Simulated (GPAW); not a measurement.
# Hf (Hafnium) (P6_3/mmc) in GPAW: reference runs

Reference runs on Hf (Hafnium): the cell as given and a disturbed copy.

Everything below comes from runs of GPAW 26.7.0. Logs are shortened: lines on timing, memory, paths and dates and some standing lists are left out, and cuts for length are marked. The log counts tension as positive stress, the text compression.

### 1 Starting point

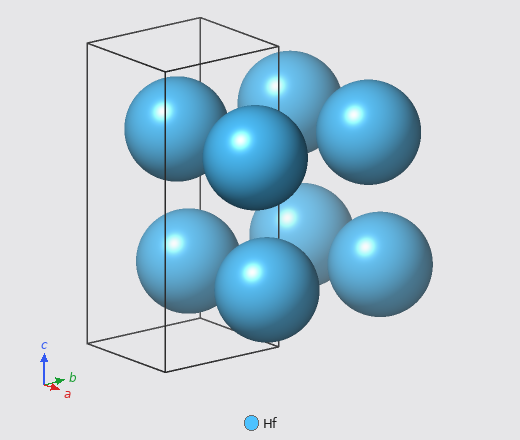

The structure, seen slightly off an axis (hafnium blue).

### 2 Single point, PBEsol

File run.py:

```python
from ase import Atoms
from ase.dft.bandgap import bandgap
from ase.io import write
from ase.units import GPa
from gpaw import GPAW, PW, setup_paths

setup_paths.insert(0, '.')

atoms = Atoms(['Hf', 'Hf'],
              cell=[[3.1967, 0.0, 0.0],
                    [-1.59835, 2.7684234083, 0.0],
                    [0.0, 0.0, 5.0578]],
              scaled_positions=[[0.6666666667, 0.3333333333, 0.75],
                                [0.3333333333, 0.6666666667, 0.25]],
              pbc=True)

calc = GPAW(mode=PW(600),
            xc='PBEsol',
            kpts={'size': (10, 10, 5), 'gamma': True},
            occupations={'name': 'fermi-dirac', 'width': 0.05},
            nbands=24,
            convergence={'density': 1e-05, 'energy': 1e-05},
            maxiter=150,
            txt='gpaw.txt')
atoms.calc = calc
energy = atoms.get_potential_energy()
forces = atoms.get_forces()
stress = atoms.get_stress()
calc.write('gs.gpw')
write('result.traj', atoms)
print(f'Energy: {energy:.6f} eV')
print('Forces (eV/A):')
print(forces.round(4))
print('Stress (GPa):', (stress / GPa).round(3))
print('Fermi level:', round(calc.get_fermi_level(), 4), 'eV')
print(f'Gap: {bandgap(calc)[0]:.4f} eV, direct: {bandgap(calc, direct=True)[0]:.4f} eV')
```

Potentials or basis: PAW data sets generated in the run's folder for this functional, pw.

The run is started by

```sh
> gpaw-setup -f PBEsol Hf
> OMP_NUM_THREADS=1 python run.py
```

gpaw.txt:

```text
__  _  _
 | _ |_)|_||  |
 |__||  | ||/\| - 26.7.0

Input parameters:
  mode=PW(ecut=600.0),
  convergence={'density': 1e-05, 'energy': 1e-05},
  kpts=MonkhorstPack(size=(10, 10, 5), gamma=True),
  maxiter=150,
  nbands=24,
  occupations=Occupations(name='fermi-dirac', width=0.05),
  xc=XC(name='PBEsol')

Diagonalizing LCAO Hamiltonian
Converting LCAO to pw mode

           Hf

        Hf

Atoms  # Å, Bohr magnetons
|   | symbol |         x |        y |        z |    initial magnetic moments |
|---|--------|-----------|----------|----------|-----------------------------|
| 0 |     Hf |  1.598350 | 0.922808 | 3.793350 | ( 0.0000,  0.0000,  0.0000) |
| 1 |     Hf | -0.000000 | 1.845616 | 1.264450 | ( 0.0000,  0.0000,  0.0000) |

Unit cell  # Å
| periodic |         x |        y |        z |  lengths |     angles |
|----------|-----------|----------|----------|----------|------------|
|      yes |  3.196700 | 0.000000 | 0.000000 | 3.196700 |  90.000000 |
|      yes | -1.598350 | 2.768423 | 0.000000 | 3.196700 |  90.000000 |
|      yes |  0.000000 | 0.000000 | 5.057800 | 5.057800 | 120.000000 |

Number of symmetries: 12
Symmetry operations  # r_c * U_cc + t_c -> r_c
|    | kind |            matrix            |
|----|------|------------------------------|
|  0 |  σ   |  1, 1, 0,  0,-1, 0,  0, 0, 1 |
|  1 |  S6  |  1, 1, 0, -1, 0, 0,  0, 0,-1 |
|  2 |  E   |  1, 0, 0,  0, 1, 0,  0, 0, 1 |
|  3 |  C2  |  1, 0, 0, -1,-1, 0,  0, 0,-1 |
|  4 |  C2  |  0, 1, 0,  1, 0, 0,  0, 0,-1 |
|  5 |  C3  |  0, 1, 0, -1,-1, 0,  0, 0, 1 |
|  6 |  S6  |  0,-1, 0,  1, 1, 0,  0, 0,-1 |
|  7 |  σ   |  0,-1, 0, -1, 0, 0,  0, 0, 1 |
|  8 |  σ   | -1, 0, 0,  1, 1, 0,  0, 0, 1 |
|  9 |  i   | -1, 0, 0,  0,-1, 0,  0, 0,-1 |
| 10 |  C3  | -1,-1, 0,  1, 0, 0,  0, 0, 1 |
| 11 |  C2  | -1,-1, 0,  0, 1, 0,  0, 0,-1 |

BZ-sampling:
  Number of BZ points: 500
  Number of IBZ points: 58

  Monkhorst-Pack size: [10, 10, 5]
  Monkhorst-Pack shift: [0.05, 0.05, 0.0]

K-points  # in reciprocal-cell coordinates
|     |                                coordinates |     weight |
|-----|--------------------------------------------|------------|
|   0 | (  0.00000000,   0.00000000,   0.00000000) | 0.00200000 |
|   1 | (  0.00000000,   0.00000000,   0.20000000) | 0.00400000 |
|   2 | (  0.00000000,   0.00000000,   0.40000000) | 0.00400000 |
|   3 | (  0.10000000,   0.00000000,  -0.40000000) | 0.01200000 |
|   4 | (  0.10000000,   0.00000000,  -0.20000000) | 0.01200000 |
|   5 | (  0.10000000,   0.00000000,   0.00000000) | 0.01200000 |
|   6 | (  0.10000000,   0.00000000,   0.20000000) | 0.01200000 |
|   7 | (  0.10000000,   0.00000000,   0.40000000) | 0.01200000 |
|   8 | (  0.20000000,  -0.10000000,   0.00000000) | 0.01200000 |
|   9 | (  0.20000000,  -0.10000000,   0.20000000) | 0.02400000 |
| ... |                                            |            |
|  57 | (  0.50000000,   0.50000000,   0.40000000) | 0.01200000 |

Plane wave coefficients: 1518
Cutoff: 600.0 eV

Spin-components: 1 (collinear spins)
Bands:           24
Projectors:      12
Spin-degeneracy: 2
Datatype:        complex128

Parallelization:
  kpt:    1
  domain: 1
  band:   1

Density:
  Valence electrons: 24.0
  Components: 1
  Grid points: [20 20 30]
  Charge: 0.0  # |e|

Potential:
  Grid points: [20 20 30]

species:
  Hf:
    name:    Hafnium
    Z:       72.0
    valence: 12
    core:    60
    charge:  0.0  # [|e|]
    compensation charges:
      type: gauss
      rc: 0.41  # [Å]
      lmax: 2
    cutoffs:
      filter: 2.36  # [Å]
      core: 4.02  # [Å]
    projectors
    | kind |    occ | energy [eV] | rcut [Å] |
    |------|--------|-------------|----------|
    |   5s |  2.000 |     -66.855 |    1.397 |
    |   6s |  2.000 |      -5.120 |    1.397 |
    |   5p |  6.000 |     -35.615 |    1.307 |
    |   6p |  0.000 |      -1.375 |    1.307 |
    |   5d |  2.000 |      -2.724 |    1.334 |
    |    d |        |      24.487 |    1.334 |

    Using partial waves for Hf as LCAO basis

Reference energy: -819524.750635  # eV

eigensolver:
  PPCG
  Converge bands: occupied
  niter=2

density mixing:
  MSR1-Mixer
  Pratt-step length: 0.05
  Maximum mixing coefficient: 0.75
  Old densities: 10
  SVD Regularization: 0.005
  Good broyden scale: 1.0
  Trust region scale: 1.0
  Backstep threshold: 4.0
  History deletion threshold: 6.0
  Fourier metric: weight=20.0, sigma=0.015

occupation numbers:
  Fermi-Dirac:
    width: 0.0500  # eV

poisson solver:
  ecut: 4800.0  # eV

xc functional:
  name: PBEsol with 2 nearest neighbor stencil

convergence criteria:
- Maximum integral of absolute [dens]ity change: 1e-05 electrons / valence electron
- Maximum [total energy] change in last 3 cyles: 1e-05 eV / valence electron
- Maximum integral of absolute [eigenst]ate change: 4e-08 eV^2 / valence electron
maximum number of iterations: 150

SCF iterations
|iter     | |      energy | eigst |  dens |
|---------|-|-------------|-------|-------|
|iter:   1| |  -16.384833 | -0.17 |       |
|iter:   2| |  -16.346244 | -2.77 | -1.27 |
|iter:   3| |  -16.136429 | -1.65 | -1.30 |
|iter:   4| |  -16.141794 | -3.04 | -1.93 |
|iter:   5| |  -16.143409 | -4.39 | -2.39 |
|iter:   6| |  -16.143423 | -6.10 | -3.50 |
|iter:   7| |  -16.143424c| -7.63c| -4.08 |
|iter:   8| |  -16.143424c| -7.79c| -4.87 |
|iter:   9| |  -16.143424c| -8.71c| -5.97c|

Converged in 9 steps
Energy contributions relative to reference atoms: (reference = -819524.750635)

Energy contributions:
  Kinetic:           9.377549
  Coulomb:          -9.204693
  Zero:             -0.994993
  External:          0.000000
  Xc:              -15.315756
  Entropy:          -0.011061
  Spinorbit:         0.000000
  ----------------------------
  Free energy:     -16.148955
  Extrapolated:    -16.143424

dipole moment: (-0.000013, -0.000023, -0.000042)  # |e|*Ang

Fermi level: 9.793
Eigenvalues  # (at kpt = [0.000, 0.000, 0.000])
| band index |      eig [eV] | occ [0-2] |
|------------|---------------|-----------|
|          0 |       -51.936 |     2.000 |
|        ... |               |           |
|          2 |       -21.263 |     2.000 |
|          3 |       -20.520 |     2.000 |
|          4 |       -20.520 |     2.000 |
|          5 |       -20.398 |     2.000 |
|          6 |       -20.392 |     2.000 |
|          7 |       -20.392 |     2.000 |
[... 8 lines left out ...]
|         16 |        12.420 |     0.000 |
|         17 |        12.420 |     0.000 |
|        ... |               |           |
|         23 |        27.434 |     0.000 |

No gap
No difference between direct/indirect transitions

Forces  # eV/Ang
|        x |       y |        z |
|----------|---------|----------|
| -0.00000 | 0.00000 |  0.00000 |  # Hf   0
|  0.00000 | 0.00000 | -0.00000 |  # Hf   1

Stress tensor  # eV/Ang^3
|        x |        y |        z |
|----------|----------|----------|
| 0.020970 | 0.000000 | 0.000000 |
| 0.000000 | 0.020970 | 0.000000 |
| 0.000000 | 0.000000 | 0.024241 |

# Writing to gs.gpw (mode='')
```

Wall time 59 s (1 thread of Intel Xeon at 2.50GHz (Skylake/Cascade Lake), shared host); peak memory 0.19 GiB.

What came out:

```yaml
Free_energy: -16.1490 eV
Pressure: -3.5 GPa
Band_gap_on_the_k_mesh: none (metal or under the smearing width)
```

Levels at points of the mesh, in eV from the Fermi level:
```csv
k point,band 8,band 9,band 10,band 11,band 12,band 13,band 14,band 15,band 16,band 17
"(0.00, 0.00, 0.00)",-30.19,-7.34,-3.68,0.65,1.18,1.18,1.46,2.00,2.00,2.63
"(0.50, 0.50, 0.00)",-30.27,-3.32,-2.73,-2.21,-0.79,0.79,0.87,1.67,5.87,6.38
```

Spin-orbit coupling is left out, which matters for the levels of Hf.

### 3 Single point, PBEsol (atoms moved at random, drawn with an rms of 0.05 Å)

Changes to run.py since step 2:

```diff
@@ -12,4 +12,4 @@
                     [0.0, 0.0, 5.0578]],
-              scaled_positions=[[0.6666666667, 0.3333333333, 0.75],
-                                [0.3333333333, 0.6666666667, 0.25]],
+              scaled_positions=[[0.670799, 0.3463, 0.754506],
+                                [0.325654, 0.67287, 0.246675]],
               pbc=True)
```

Potentials or basis: PAW data sets generated in the run's folder for this functional, pw.

The run is started by

```sh
> gpaw-setup -f PBEsol Hf
> OMP_NUM_THREADS=1 python run.py
```

gpaw.txt:

```text
__  _  _
 | _ |_)|_||  |
 |__||  | ||/\| - 26.7.0

Input parameters:
  mode=PW(ecut=600.0),
  convergence={'density': 1e-05, 'energy': 1e-05},
  kpts=MonkhorstPack(size=(10, 10, 5), gamma=True),
  maxiter=150,
  nbands=24,
  occupations=Occupations(name='fermi-dirac', width=0.05),
  xc=XC(name='PBEsol')

Diagonalizing LCAO Hamiltonian
Converting LCAO to pw mode

           Hf

        Hf

Atoms  # Å, Bohr magnetons
|   | symbol |         x |        y |        z |    initial magnetic moments |
|---|--------|-----------|----------|----------|-----------------------------|
| 0 |     Hf |  1.590835 | 0.958705 | 3.816140 | ( 0.0000,  0.0000,  0.0000) |
| 1 |     Hf | -0.034464 | 1.862789 | 1.247633 | ( 0.0000,  0.0000,  0.0000) |

Unit cell  # Å
| periodic |         x |        y |        z |  lengths |     angles |
|----------|-----------|----------|----------|----------|------------|
|      yes |  3.196700 | 0.000000 | 0.000000 | 3.196700 |  90.000000 |
|      yes | -1.598350 | 2.768423 | 0.000000 | 3.196700 |  90.000000 |
|      yes |  0.000000 | 0.000000 | 5.057800 | 5.057800 | 120.000000 |

Number of symmetries: 1
Symmetry operations  # r_c * U_cc + t_c -> r_c
|   | kind |            matrix            |
|---|------|------------------------------|
| 0 |  E   |  1, 0, 0,  0, 1, 0,  0, 0, 1 |

BZ-sampling:
  Number of BZ points: 500
  Number of IBZ points: 252

  Monkhorst-Pack size: [10, 10, 5]
  Monkhorst-Pack shift: [0.05, 0.05, 0.0]

[... 93 lines left out ...]

convergence criteria:
- Maximum integral of absolute [dens]ity change: 1e-05 electrons / valence electron
- Maximum [total energy] change in last 3 cyles: 1e-05 eV / valence electron
- Maximum integral of absolute [eigenst]ate change: 4e-08 eV^2 / valence electron
maximum number of iterations: 150

SCF iterations
|iter     | |      energy | eigst |  dens |
|---------|-|-------------|-------|-------|
|iter:   1| |  -16.383305 | -0.17 |       |
|iter:   2| |  -16.343743 | -2.85 | -1.27 |
|iter:   3| |  -16.132840 | -1.64 | -1.30 |
|iter:   4| |  -16.138091 | -2.99 | -1.94 |
|iter:   5| |  -16.139944 | -3.82 | -2.39 |
|iter:   6| |  -16.139581 | -4.44 | -2.80 |
|iter:   7| |  -16.139588 | -6.36 | -3.62 |
|iter:   8| |  -16.139588c| -7.56c| -4.12 |
|iter:   9| |  -16.139588c| -8.05c| -4.90 |
|iter:  10| |  -16.139588c| -8.47c| -4.88 |
|iter:  11| |  -16.139588c| -9.40c| -5.91c|

Converged in 11 steps
Energy contributions relative to reference atoms: (reference = -819524.750635)

Energy contributions:
  Kinetic:           9.468126
  Coulomb:          -9.277343
  Zero:             -0.995035
  External:          0.000000
  Xc:              -15.329715
  Entropy:          -0.011243
  Spinorbit:         0.000000
  ----------------------------
  Free energy:     -16.145210
  Extrapolated:    -16.139588

dipole moment: (-0.215022, 0.269130, 0.026472)  # |e|*Ang

Fermi level: 9.794
Eigenvalues  # (at kpt = [0.000, 0.000, 0.000])
| band index |      eig [eV] | occ [0-2] |
|------------|---------------|-----------|
|          0 |       -51.937 |     2.000 |
|        ... |               |           |
|          2 |       -21.265 |     2.000 |
|          3 |       -20.526 |     2.000 |
|          4 |       -20.515 |     2.000 |
|          5 |       -20.396 |     2.000 |
|          6 |       -20.396 |     2.000 |
|          7 |       -20.388 |     2.000 |
[... 8 lines left out ...]
|         16 |        12.356 |     0.000 |
|         17 |        12.514 |     0.000 |
|        ... |               |           |
|         23 |        24.545 |     0.000 |

No gap
No difference between direct/indirect transitions

Forces  # eV/Ang
|        x |        y |        z |
|----------|----------|----------|
| -0.06143 | -0.04232 | -0.13043 |  # Hf   0
|  0.06143 |  0.04232 |  0.13043 |  # Hf   1

Stress tensor  # eV/Ang^3
|         x |         y |         z |
|-----------|-----------|-----------|
|  0.019835 | -0.001487 | -0.000318 |
| -0.001487 |  0.021882 | -0.000217 |
| -0.000318 | -0.000217 |  0.023215 |

# Writing to gs.gpw (mode='')
```

stdout:

```text
Energy: -16.139588 eV
Forces (eV/A):
[[-0.0614 -0.0423 -0.1304]
 [ 0.0614  0.0423  0.1304]]
Stress (GPa): [ 3.178  3.506  3.719 -0.035 -0.051 -0.238]
Fermi level: 9.7938 eV
Gap: 0.0000 eV, direct: 0.0000 eV
```

Run time: 4.1 min. Hardware: 1 thread of Intel Xeon at 2.50GHz (Skylake/Cascade Lake), shared host; peak memory 0.35 GiB.

What came out:

```yaml
Free_energy: -16.1452 eV
Pressure: -3.5 GPa
Largest_force: 0.150 eV/Å
Band_gap_on_the_k_mesh: none (metal or under the smearing width)
```

Forces on the atoms (eV/Å):
```
Hf  -0.061 -0.042 -0.130
Hf   0.061  0.042  0.130
```
